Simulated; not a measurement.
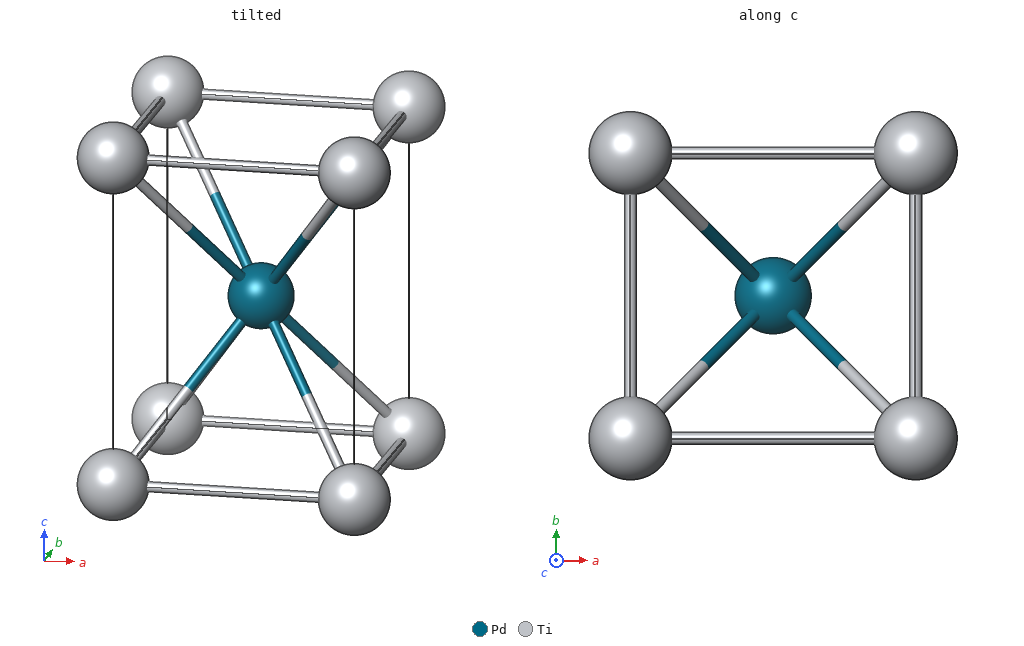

TiPd, CuAu (L1₀) type, space group P4/mmm (No. 123), a = 2.815 Å, b = 2.815 Å, c = 3.866 Å, α = 90.00°, β = 90.00°, γ = 90.00°. A ball-and-stick rendering, viewed slightly off an axis and along the c axis. Atoms at the boundary of the conventional unit cell (the box) are drawn once for each face, edge or corner they touch. This one geometry was run with four functionals. The cell is a structure listed in the Materials Project. It needn't be the stable form of this composition.

Alike in all runs: unnamed code; potentials built-in PAW; cutoff 420 eV; k mesh 5 × 5 × 4 on the run's cell of 2 atoms; occupations fermi-dirac, width 0.05 eV; no spin polarisation; no spin-orbit coupling. All runs are metallic.

| level | pressure (GPa) |
| --- | --- |
| PBEsol | -4.2 |
| LDA | -9.3 |
| HSE06 | ? |
| PBE0 | -1.5 |

**What does HSE06 give?**

Pressure -1.0 GPa. That is the highest pressure of all.

**Order the levels by the equilibrium volume that these pressures point to, smallest first.**

LDA (-9.3 GPa), PBEsol (-4.2 GPa), PBE0 (-1.5 GPa), HSE06 (-1.0 GPa). A higher pressure at one volume points to a larger equilibrium volume, as long as the bulk moduli are alike; rows a few tenths of a GPa apart can't be told apart.

Notes on single rows: PBEsol, LDA, HSE06 and PBE0: the k mesh is coarse (spacing up to 0.45 Å⁻¹), so the values aren't converged; HSE06 and PBE0: the k mesh is coarse (spacing up to 0.45 Å⁻¹), so the values aren't converged, least of all with exact exchange.

Caveat: rows whose functional differs from that of their potentials carry a shift in pressure and volume, which can reorder them.

Run times: 4 timed runs behind this (inputs of 2 atoms) took 1.1 to 14 s of wall time each, on 2 threads of Arm Neoverse V1. Launch command: `dft run input.yaml --threads 2 --pin off --max-ram 5632MiB --backend cpu --events-out ev --progress --plain --runs-dir out`. The hosts were shared with other jobs. The program was a development build.
